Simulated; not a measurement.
Single-point calculation, with input and output: MgF$_{2}$

System: MgF$_{2}$ (P4₂/mnm, 24 atoms in the cell).
Method: DFT r2SCAN, scalar-relativistic, plane waves, PAW, no spin polarisation.

The structure derives from a Materials Project entry. It belongs to a series of runs on one base structure; here: the perfect crystal in a cell of 24 atoms. Figures and captions count atoms from 1; the log counts them from 0 in places.

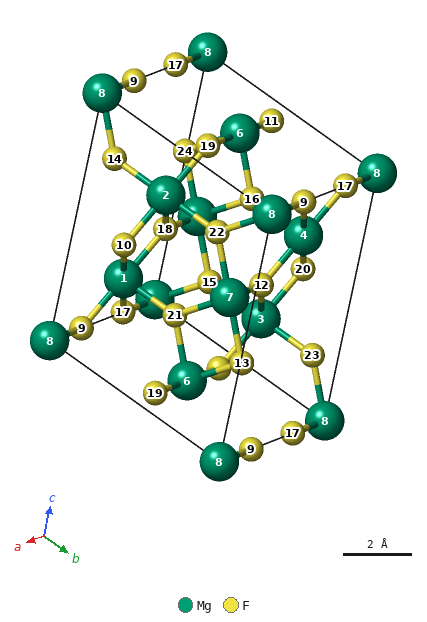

Fig. 1: The input geometry (ball-and-stick view of the cell of the calculation, seen at an oblique angle; atoms are numbered from 1 in the order of the input).

The input
```yaml
crystal:
  lattice:
    - [4.6218611528, 4.6218611528, 0.0]
    - [-4.6218611528, 4.6218611528, 0.0]
    - [0.0, -4.6218611528, 6.0927404869]
  atoms:
    - { symbol: Mg, position: [0.625, 0.125, 0.25] }
    - { symbol: Mg, position: [0.875, 0.375, 0.75] }
    - { symbol: Mg, position: [0.125, 0.625, 0.25] }
    - { symbol: Mg, position: [0.375, 0.875, 0.75] }
    - { symbol: Mg, position: [0.25, 0.25, 0.5] }
    - { symbol: Mg, position: [0.5, 0.5, 0.0] }
    - { symbol: Mg, position: [0.75, 0.75, 0.5] }
    - { symbol: Mg, position: [0.0, 0.0, 0.0] }
    - { symbol: F, position: [0.697078564, 0.0, 0.0] }
    - { symbol: F, position: [0.947078564, 0.25, 0.5] }
    - { symbol: F, position: [0.197078564, 0.5, 0.0] }
    - { symbol: F, position: [0.447078564, 0.75, 0.5] }
    - { symbol: F, position: [0.625, 0.822078564, 0.25] }
    - { symbol: F, position: [0.875, 0.072078564, 0.75] }
    - { symbol: F, position: [0.125, 0.322078564, 0.25] }
    - { symbol: F, position: [0.375, 0.572078564, 0.75] }
    - { symbol: F, position: [0.302921436, 0.0, 0.0] }
    - { symbol: F, position: [0.552921436, 0.25, 0.5] }
    - { symbol: F, position: [0.802921436, 0.5, 0.0] }
    - { symbol: F, position: [0.052921436, 0.75, 0.5] }
    - { symbol: F, position: [0.625, 0.427921436, 0.25] }
    - { symbol: F, position: [0.875, 0.677921436, 0.75] }
    - { symbol: F, position: [0.125, 0.927921436, 0.25] }
    - { symbol: F, position: [0.375, 0.177921436, 0.75] }
basis:
  ecutwfc: 500
  xc_grid: 3
kpoints:
  mp_grid: { grid: [2, 2, 2], shift: [0.0, 0.0, 0.0] }
hamiltonian:
  xc: r2scan
scf:
  occupations: { method: gaussian, width: 0.02 }
output:
  forces: true
  stress: true
  eigenvalues: true
```

Run as:
```bash
dft run input.yaml --threads 8 --pin off --max-ram 14336MiB --backend cpu --events-out ev --progress --plain --runs-dir out
```

Output
```
Engine: dft, aarch64-unknown-linux-gnu
Pseudopotentials: kind: paw
Pseudopotential: Mg, paw, valence charge 10, recommended cutoff 500 eV (meta_gga), Mg.paw
Pseudopotential: F, paw, valence charge 7, recommended cutoff 500 eV (meta_gga), F.paw
Functional definition: r2SCAN
  parameter k0 = 0.174
  parameter k1 = 0.065
  parameter a1 = 4.9479
  exchange = r2scan_x(k0 = k0, k1 = k1, a1 = a1)
  correlation = r2scan_c
Crystal: 24 atoms, lattice volume = 260.301 Å³
Basis set: ecut = 500 eV, 6603 PW (Γ), exchange–correlation on 144×144×180 points (27 copies of the dense FFT grid, shifted against one another)
Bands: 120, of which v1, the nominal top of the filled ones, is band 96 counted from 1 (95 counted from 0)
Symmetry: 64 space group operations
Space group: P42/mnm (ITA 136), of the structure as read, at distance tolerance 6.4e-5 Å
k-points: 4 of 8
Non-local potential: Mg, projectors of the file, l = 0: 3, l = 1: 2, l = 2: 1
Non-local potential: F, projectors of the file, l = 0: 2, l = 1: 2, l = 2: 1
PAW form: soft (Blöchl's): semilocal exchange-correlation on the pseudo side does not see the compensation charge
PAW frozen core: Mg, regenerated for the run's functional (the file was generated under x = pbe(κ = 0.804, μ = 0.2195149727645171), c = pbe(β = 0.06672455060314922))
PAW frozen core: F, regenerated for the run's functional (the file was generated under x = pbe(κ = 0.804, μ = 0.2195149727645171), c = pbe(β = 0.06672455060314922))
PAW one-centre angular grid: Mg, 302 points (default); XC on 224 Gauss nodes
PAW one-centre angular grid: F, 302 points (default); XC on 160 Gauss nodes
Initial density: superposition of atomic densities (neutral atoms: chi_scale 0, normalization atom), corrected by the library's trained network
Initial wavefunctions: pseudopotential atomic-orbital guess
Functional: x = r2scan, c = r2scan; τ floored in thin density (d = 2e-4 eV/Å³)
SCF iter   1: F=—  HF=-28412.490132 eV  |F-HF|=—  |Δ(HF+E_count)|=         —  Δρ=8.86e-3  dr2=1.30e-1  dr2_τ=5.76e-1  ethr=1.77e-3  ⟨swp⟩=6.0  Hψ=1933  notcnv=0  defer=8
preconditioner: auto → Resta (q_TF=auto, 2.593 Å⁻¹)  ε∞=2.5  [insulator: Δε(μ)=8.230 eV  Ē_g=21.330 eV  σ=0.020 eV  W_gap=1.00  n_scr=68 (ndim 8)  ℏωp=26.0 eV  f_vac=0.090  D(μ)=0.00/eV (n_scr^D=0)  ε∞_Penn≈2.5]
SCF iter   2: F=—  HF=-28412.985987 eV  |F-HF|=—  |Δ(HF+E_count)|=   4.96e-1  Δρ=4.05e-3  dr2=1.76e-2  dr2_τ=3.38e-3  ethr=6.79e-5  ⟨swp⟩=3.2  Hψ=959  notcnv=0  defer=69
SCF iter   3: F=—  HF=-28412.986929 eV  |F-HF|=—  |Δ(HF+E_count)|=   9.43e-4  Δρ=1.18e-3  dr2=2.34e-3  dr2_τ=2.89e-4  ethr=9.14e-6  ⟨swp⟩=3.0  Hψ=676  notcnv=0  defer=33
automatic band count: iteration 3 solves 111 bands in place of 120: the levels show a gap, and the empty bands left out lie too high to hold charge; the band table lists the bands solved (type scf.n_extra_bands for more)
SCF iter   4: F=—  HF=-28412.986679 eV  |F-HF|=—  |Δ(HF+E_count)|=   2.50e-4  Δρ=3.19e-4  dr2=9.49e-5  dr2_τ=1.98e-5  ethr=1.22e-6  ⟨swp⟩=2.0  Hψ=559  notcnv=0  defer=33
SCF iter   5: F=—  HF=-28412.986565 eV  |F-HF|=—  |Δ(HF+E_count)|=   1.14e-4  Δρ=5.28e-5  dr2=3.32e-6  dr2_τ=1.27e-6  ethr=4.94e-8  ⟨swp⟩=2.0  Hψ=618  notcnv=0  defer=33
SCF iter   6: F=-28412.986568 eV  HF=-28412.986568 eV  |F-HF|=6.81e-8  |Δ(HF+E_count)|=   3.44e-6  Δρ=6.96e-6  dr2=5.16e-8  dr2_τ=2.37e-8  ethr=5.21e-11  ⟨swp⟩=8.8  Hψ=2390  notcnv=0
SCF 1 converged in 6 iterations: F = -28412.986568 eV  dr2 = 5.16e-8
  greatest PAW one-centre occupation: 1.000 electrons in one spin orbital (limit 2), on the Mg atom at site 3 (counted from 0), in its partial waves of l = 0
```

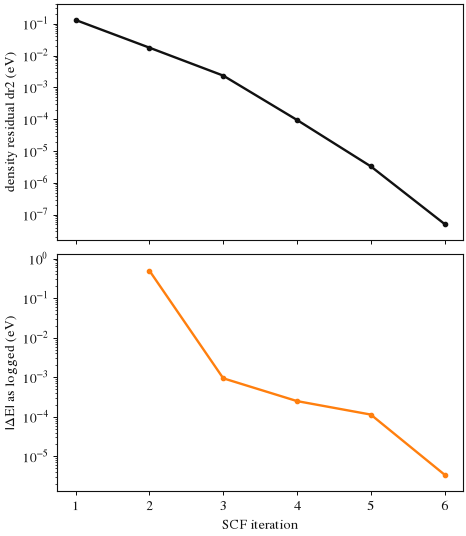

Fig. 2: Convergence of the self-consistent field: density residual dr2 and size of the energy change against the SCF iteration. The residual falls at every step.

```
SCF converged after 6 iterations
Free energy (F): -28412.986568 eV
Harris-Foulkes:  -28412.986568 eV  (|F-HF|=6.81e-8)
Internal energy: -28412.986568 eV  (E = F + TS)
E sigma→0 (E₀):  -28412.986568 eV
Fermi energy:    5.841857 eV
--- Per-component energies (eV) ---
  E_band       = -3503.470041
  E_kinetic    = 3971.098987
  E_local      = -21248.276974  (includes V_loc(G=0)·N_el)
  E_nonlocal   = 1928.024810
  E_hartree    = 7672.974240
  E_xc         = -1501.380488
  E_vxc        = -2199.439493  (∫ρ·V_xc dr)
  E_paw        = -5622.790763  (= ΣΔE_a)
  E_vpaw       = -1460.957691  (= ΣTr[D̂ρ^β])
  E_aug_tail   = 0.017090  (compensation charges beyond the density's cutoff)
  E_vtau       = 160.111617  (kinetic-family band-sum trace: ∫τ·v_τ [+ j·A + Jᵃ·Aᵃ] dr)
  E_ewald      = -13611.941541
  E_core_change = -0.711930  (= ΣΔE_core)
  E_smearing   = -0.000000  (= −TS)
  E_closure    = -0.000000  (closes the sum)
  Σ components = -28412.986568   (vs F -28412.986568, Δ=0.00e0)
--- Forces (eV/Å), atoms counted from 1 ---
  atom   1  Mg     0.00000000     0.00000000    -0.00000000
  atom   2  Mg     0.00000000     0.00000000    -0.00000000
  atom   3  Mg     0.00000000    -0.00000000    -0.00000000
  atom   4  Mg     0.00000000     0.00000000     0.00000000
  atom   5  Mg     0.00000000     0.00000000     0.00000000
  atom   6  Mg     0.00000000     0.00000000     0.00000000
  atom   7  Mg     0.00000000    -0.00000000     0.00000000
  atom   8  Mg     0.00000000     0.00000000     0.00000000
  atom   9  F     -0.00180699    -0.00180699     0.00000000
  atom  10  F     -0.00180699    -0.00180699     0.00000000
  atom  11  F     -0.00180699    -0.00180699     0.00000000
  atom  12  F     -0.00180699    -0.00180699    -0.00000000
  atom  13  F      0.00180699    -0.00180699    -0.00000000
  atom  14  F      0.00180699    -0.00180699    -0.00000000
  atom  15  F      0.00180699    -0.00180699    -0.00000000
  atom  16  F      0.00180699    -0.00180699    -0.00000000
  atom  17  F      0.00180699     0.00180699     0.00000000
  atom  18  F      0.00180699     0.00180699     0.00000000
  atom  19  F      0.00180699     0.00180699     0.00000000
  atom  20  F      0.00180699     0.00180699    -0.00000000
  atom  21  F     -0.00180699     0.00180699     0.00000000
  atom  22  F     -0.00180699     0.00180699     0.00000000
  atom  23  F     -0.00180699     0.00180699     0.00000000
  atom  24  F     -0.00180699     0.00180699     0.00000000
  max |Σ_I F_I| component: 8.67e-18 eV/Å
--- Stress (GPa, compression-positive) ---
        0.000912       0.000000      -0.000000
       -0.000000       0.000912       0.000000
       -0.000000       0.000000      -0.020579
  P = ⅓ Tr σ = -0.0063 GPa (-0.063 kbar)
--- Band table (eV) ---
  k-point 0: bands = ["-71.3974", "-71.3965", "-71.3959", "-71.3959", "-71.3959", "-71.3959", "-71.3948", "-71.3948", "-36.5448", "-36.5448", "-36.5339", "-36.5339", "-36.5274", "-36.5274", "-36.5274", "-36.5274", "-36.5218", "-36.5218", "-36.5218", "-36.5218", "-36.5189", "-36.5189", "-36.5050", "-36.5050", "-36.5044", "-36.5044", "-36.5040", "-36.5040", "-36.5040", "-36.5040", "-36.5005", "-36.4968", "-20.0568", "-19.4939", "-19.4939", "-19.4939", "-19.4939", "-19.4434", "-19.4434", "-19.2625", "-19.2625", "-19.2625", "-19.2625", "-19.2443", "-19.2443", "-19.1889", "-19.1889", "-19.1859", "-2.2217", "-1.5478", "-1.5478", "-1.5478", "-1.5478", "-1.1293", "-1.1293", "-0.7665", "-0.7665", "-0.7665", "-0.7665", "-0.7059", "-0.6359", "-0.6359", "-0.4075", "-0.4075", "-0.2714", "-0.2714", "-0.0827", "-0.0567", "0.3730", "0.3730", "0.3730", "0.3730", "0.3981", "0.3981", "0.4014", "0.4014", "0.4014", "0.4014", "0.5867", "0.5867", "0.6477", "0.6477", "0.9465", "0.9465", "1.0955", "1.1020", "1.1020", "1.1020", "1.1020", "1.1832", "1.1832", "1.1832", "1.1832", "1.4905", "1.4905", "1.8069", "9.8768", "14.7155", "14.7155", "14.8847", "14.8847", "14.8847", "14.8847", "15.1249", "15.1249", "15.2113", "15.2113", "15.2113", "15.2113", "16.6699", "17.2490"]
  k-point 1: bands = ["-71.3970", "-71.3970", "-71.3962", "-71.3962", "-71.3956", "-71.3956", "-71.3948", "-71.3948", "-36.5448", "-36.5448", "-36.5347", "-36.5347", "-36.5269", "-36.5269", "-36.5269", "-36.5269", "-36.5230", "-36.5230", "-36.5205", "-36.5205", "-36.5190", "-36.5190", "-36.5052", "-36.5052", "-36.5042", "-36.5042", "-36.5042", "-36.5042", "-36.5039", "-36.5039", "-36.4986", "-36.4986", "-19.8453", "-19.8453", "-19.5906", "-19.5906", "-19.3953", "-19.3953", "-19.2942", "-19.2942", "-19.2304", "-19.2304", "-19.2206", "-19.2206", "-19.2168", "-19.2168", "-19.2168", "-19.2168", "-1.9116", "-1.9116", "-1.8550", "-1.8550", "-1.2613", "-1.2613", "-1.2120", "-1.2120", "-0.5378", "-0.5378", "-0.3013", "-0.3013", "-0.3002", "-0.3002", "-0.2875", "-0.2875", "-0.1499", "-0.1499", "-0.1499", "-0.1499", "0.2017", "0.2017", "0.2127", "0.2127", "0.2127", "0.2127", "0.3528", "0.3528", "0.4309", "0.4309", "0.5233", "0.5233", "0.5361", "0.5361", "0.8703", "0.8703", "1.0212", "1.0212", "1.1845", "1.1845", "1.2876", "1.2876", "1.2876", "1.2876", "1.3283", "1.3283", "1.4997", "1.4997", "11.5289", "11.5289", "14.0556", "14.0556", "14.1868", "14.1868", "16.1178", "16.1178", "16.3980", "16.3980", "16.3980", "16.3980", "16.4333", "16.4333", "16.9785"]
  k-point 2: bands = ["-71.3969", "-71.3969", "-71.3964", "-71.3964", "-71.3952", "-71.3952", "-71.3950", "-71.3950", "-36.5400", "-36.5400", "-36.5383", "-36.5383", "-36.5322", "-36.5322", "-36.5288", "-36.5288", "-36.5215", "-36.5215", "-36.5204", "-36.5204", "-36.5101", "-36.5101", "-36.5055", "-36.5055", "-36.5046", "-36.5046", "-36.5041", "-36.5041", "-36.5037", "-36.5037", "-36.5028", "-36.5028", "-19.8225", "-19.8225", "-19.5410", "-19.5410", "-19.4319", "-19.4319", "-19.3525", "-19.3525", "-19.2607", "-19.2607", "-19.2208", "-19.2208", "-19.2185", "-19.2185", "-19.1658", "-19.1658", "-1.7501", "-1.7501", "-1.6104", "-1.6104", "-1.3151", "-1.3151", "-1.0116", "-1.0116", "-0.8005", "-0.8005", "-0.7894", "-0.7894", "-0.5482", "-0.5482", "-0.5165", "-0.5165", "-0.0419", "-0.0419", "0.1744", "0.1744", "0.1907", "0.1907", "0.2139", "0.2139", "0.3349", "0.3349", "0.4642", "0.4642", "0.4890", "0.4890", "0.6256", "0.6256", "0.6628", "0.6628", "0.6939", "0.6939", "1.1046", "1.1046", "1.1152", "1.1152", "1.1457", "1.1457", "1.2862", "1.2862", "1.2933", "1.2933", "1.5287", "1.5287", "11.6331", "11.6331", "13.8515", "13.8515", "14.7891", "14.7891", "14.9248", "14.9248", "16.3402", "16.3402", "16.5013", "16.5013", "16.9610", "16.9610", "17.0196"]
  k-point 3: bands = ["-71.3970", "-71.3970", "-71.3959", "-71.3959", "-71.3959", "-71.3959", "-71.3948", "-71.3948", "-36.5468", "-36.5468", "-36.5305", "-36.5305", "-36.5259", "-36.5259", "-36.5259", "-36.5259", "-36.5227", "-36.5227", "-36.5227", "-36.5227", "-36.5188", "-36.5188", "-36.5080", "-36.5080", "-36.5044", "-36.5044", "-36.5044", "-36.5044", "-36.5033", "-36.5033", "-36.4986", "-36.4986", "-19.7019", "-19.7019", "-19.5682", "-19.5682", "-19.5682", "-19.5682", "-19.3838", "-19.3838", "-19.2470", "-19.2470", "-19.1867", "-19.1867", "-19.1867", "-19.1867", "-19.1750", "-19.1750", "-1.4833", "-1.4833", "-1.3364", "-1.3364", "-1.2553", "-1.2553", "-1.2553", "-1.2553", "-1.1113", "-1.1113", "-0.7284", "-0.7284", "-0.7284", "-0.7284", "-0.2381", "-0.2381", "-0.1128", "-0.1128", "-0.1128", "-0.1128", "0.0484", "0.0484", "0.2383", "0.2383", "0.4382", "0.4382", "0.4565", "0.4565", "0.5710", "0.5710", "0.5710", "0.5710", "0.8384", "0.8384", "0.8928", "0.8928", "0.8928", "0.8928", "1.0755", "1.0755", "1.1334", "1.1334", "1.3286", "1.3286", "1.3286", "1.3286", "1.4281", "1.4281", "12.3134", "12.3134", "13.5122", "13.5122", "13.5122", "13.5122", "15.6275", "15.6275", "16.4103", "16.4103", "16.4269", "16.4269", "17.5139", "17.5139", "17.5139"]
```

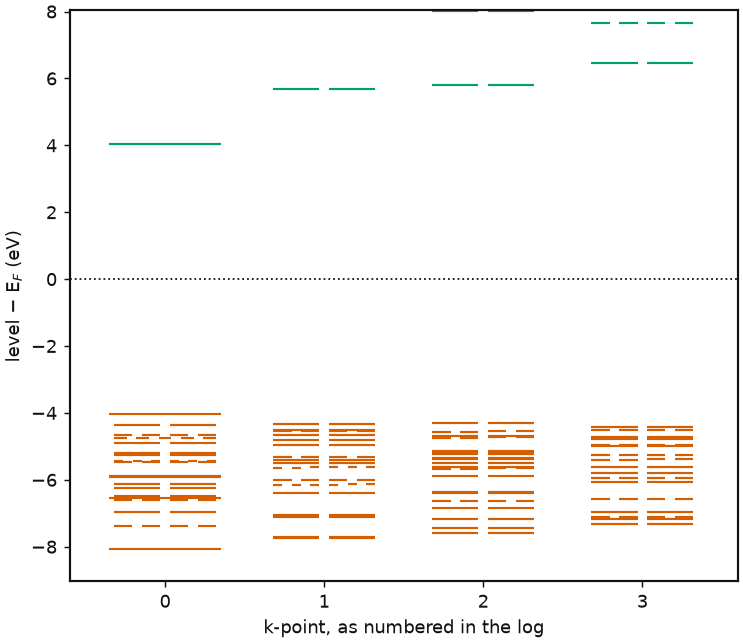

Fig. 3: Kohn–Sham levels near the Fermi level (dotted) at the few k-points that the log prints; levels within 0.02 eV of each other stand side by side. Among these points the highest filled and lowest empty levels are 8.07 eV apart, which is the gap on the mesh.

Results in brief

```tsv
quantity	value
outcome	converged
space group (tolerance 0.01 Å)	P4₂/mnm (136)
electrons treated	192
free energy	−28412.9866 eV
Fermi energy	5.842 eV
gap on the k-point mesh	8.07 eV
pressure	−0.01 GPa
largest force (length of the vector)	0.003 eV/Å
hardware	8 threads of Arm Neoverse V2, 24 GiB of memory available, shared host
wall time	1.9 s (CPU time 13 s)
peak memory	1.1 GiB
```
